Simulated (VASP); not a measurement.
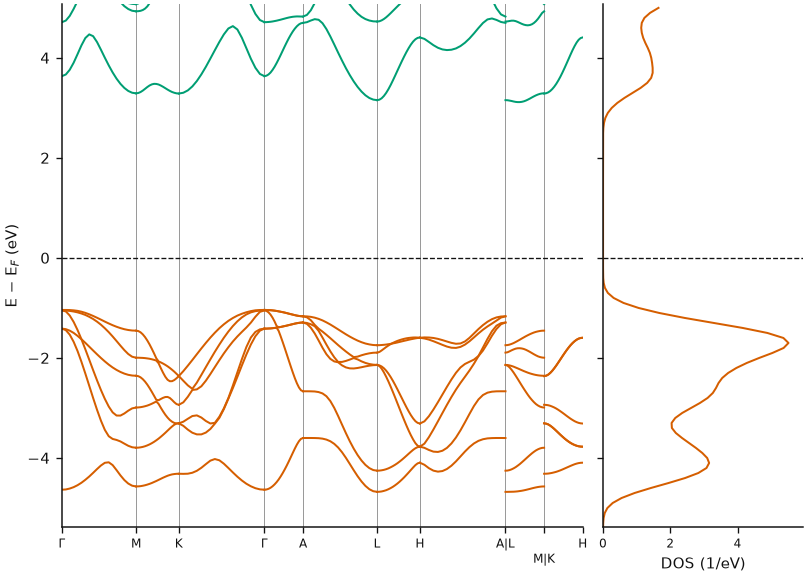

Band structure and density of states. Energies are counted from the Fermi level. The DOS curve is built from the levels of the k mesh with Gaussians 0.55 eV wide, which also blur the band edges; ripples of that width can come from the mesh.

System: CdI2-type MgI2, space group P-3m1 (No. 164), 3 atoms in the cell.

```xyz
3
Lattice="4.1400 0.0000 0.0000 -2.0700 3.5853 0.0000 0.0000 0.0000 6.8800" Properties=species:S:1:pos:R:3 pbc="T T T"
I     2.0700    1.1951    5.1600
I     0.0000    2.3902    1.7200
Mg    0.0000    0.0000    0.0000
```

Computed with VASP: LAK, VASP PAW PBE potentials, release 64 (I, Mg), no spin polarisation, no spin-orbit coupling, 8×8×4 k mesh, 520 eV cutoff, Fermi-Dirac smearing of 0.05 eV.

What does the band structure say about the gap?

The bands leave a gap. The gap along this path is 4.16 eV and indirect, from the valence-band top at Γ to the conduction-band bottom between L and M; the smallest direct gap is 4.67 eV, at Γ. At L the lowest conduction band lies only 0.04 eV higher.

How much do the top valence band and the lowest conduction band disperse along the path?

The top valence band spans 1.3 eV and the lowest conduction band 1.7 eV.

What are the direct gaps at Γ, H and A?

The direct gaps are 4.67 eV at Γ, 6.00 eV at H and 5.87 eV at A.

The PAW data sets were made with another functional. The cell's inner coordinates are idealised or old. Spin-orbit coupling is left out, which matters for I.

Run time: the LAK band structure behind this (3 atoms in its input) took 4.7 min of wall time on one MPI rank of Intel Xeon Platinum 8559C (Emerald Rapids). The command was `mpirun -np 1 vasp_std > vasp.out`. The host was shared with other jobs, which can slow a run.
